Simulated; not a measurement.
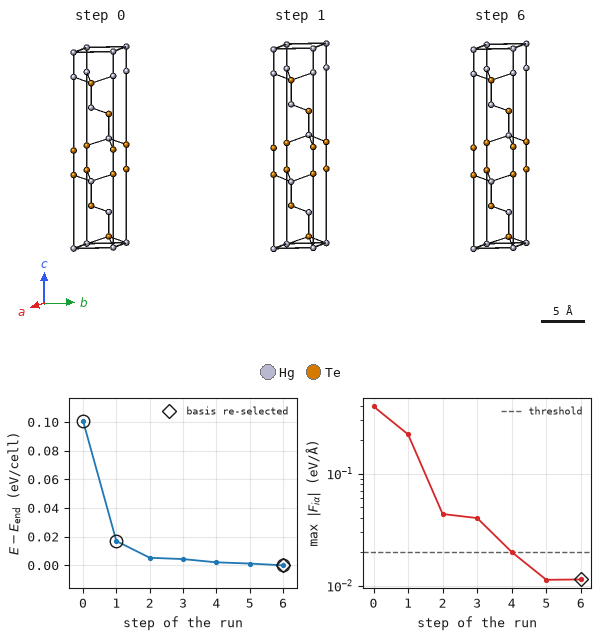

Frames of a relaxation of an interface cell of composition HgTe, marked on the history of the run. A ball-and-stick model of the cell of the calculation, seen slightly off an axis.

Case: antiphase boundary on (1 1 1), species swapped.

Level of theory: DFT PBE, scalar-relativistic, plane waves, PAW. Set-up: plane-wave cutoff 420 eV; k-point mesh 12 × 12 × 2; occupations gaussian; smearing width 0.1 eV; no spin polarisation; cell relaxed at fixed a, b, alpha, beta, gamma; force threshold 0.02 eV/Å; at most 45 steps.

**Describe the path.**

Over 5 accepted moves (6 points after the start) the energy falls by 0.101 eV per cell of the calculation. Largest force component: 0.4 eV/Å at the start, 0.011 eV/Å at the end. The pressure goes from 0.81 to 0.10 GPa. The SCF was repeated once at an unchanged geometry on a basis and grid sized afresh for the cell, which shifted the energy by 1.3 meV per cell of the calculation at most. The largest moves relative to the cell, 0.15 Å, are those of Te atoms. By element the largest moves are Te 0.15 Å, Hg 0.15 Å. Cell: a = b unchanged at 4.704 Å, c 23.046 → 23.406 Å (+1.6 %). Volume +1.6 %. Some distances before and after: Te–Te 2.881 → 3.227 Å. The run took 12 min on 2 threads of Arm Neoverse V1, on a shared host, peak memory 1.8 GiB. Energy changes below include the shifts from bases selected anew. From step 0 to 1: Hg atoms move most (0.20 Å), volume +1.8 %, energy −83.9 meV per cell of the calculation. From step 1 to 6: Hg atoms move most (0.05 Å), volume −0.2 %, energy −16.9 meV per cell of the calculation.

```csv
step,"E − E(0), meV/atom","largest force component, eV/Å","pressure, GPa","volume, Å³/atom",note
0,0.00,0.3974,0.81,36.807,
1,-6.99,0.2237,0.05,37.454,
2,-7.96,0.0436,0.10,37.380,
3,-8.04,0.0401,0.11,37.369,
4,-8.23,0.0200,0.12,37.353,
5,-8.30,0.0113,0.11,37.381,
6,-8.41,0.0114,0.10,37.381,"same geometry, new basis"
```
